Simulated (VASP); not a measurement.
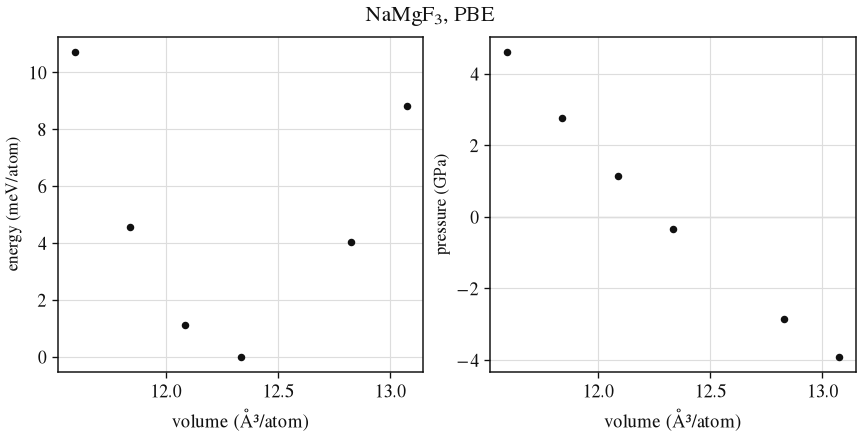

The picture above shows the energy and pressure against volume for NaMgF₃, space group Pm-3m (No. 221).

Starting cell:
```cif
data_structure
_symmetry_space_group_name_H-M 'P 1'
_symmetry_Int_Tables_number 1
_cell_length_a 3.9508
_cell_length_b 3.9508
_cell_length_c 3.9508
_cell_angle_alpha 90.000
_cell_angle_beta 90.000
_cell_angle_gamma 90.000
_cell_volume 61.67
loop_
_atom_site_label
_atom_site_type_symbol
_atom_site_fract_x
_atom_site_fract_y
_atom_site_fract_z
_atom_site_occupancy
Mg1 Mg 0.50000 0.50000 0.50000 1
Na1 Na 0.00000 0.00000 0.00000 1
F1 F 0.00000 0.50000 0.50000 1
F2 F 0.50000 0.00000 0.50000 1
F3 F 0.50000 0.50000 0.00000 1
```

Calculation (VASP 6.6.1): plane-wave DFT, no spin polarisation; energies at scaled volumes of the given cell, shape and fractions fixed, counted from the fit's minimum, third-order Birch-Murnaghan fit. Level: PBE.

k mesh 7×7×7; occupations Fermi–Dirac; smearing width 0.05 eV; potentials VASP PAW PBE potentials, recommended; wave cutoff 520 eV.

The point at volume 12.58 Å³/atom is left out of the plot. What does the calculation give there?

| volume (Å³/atom) | energy (meV/atom) | pressure (GPa) |
| --- | --- | --- |
| 12.58 | 1.06 | −1.66 |

Wall times with 5 atoms in the input: PBE single point, 22 s; PBE equation of state (7 runs), 23 s to 3.2 min each. They ran on one MPI rank of Intel Xeon Platinum 8488C (Sapphire Rapids). Launch command: `mpirun -np 1 vasp_std > vasp.out`. Each time covers all that its run computed. The hosts were shared with other jobs.
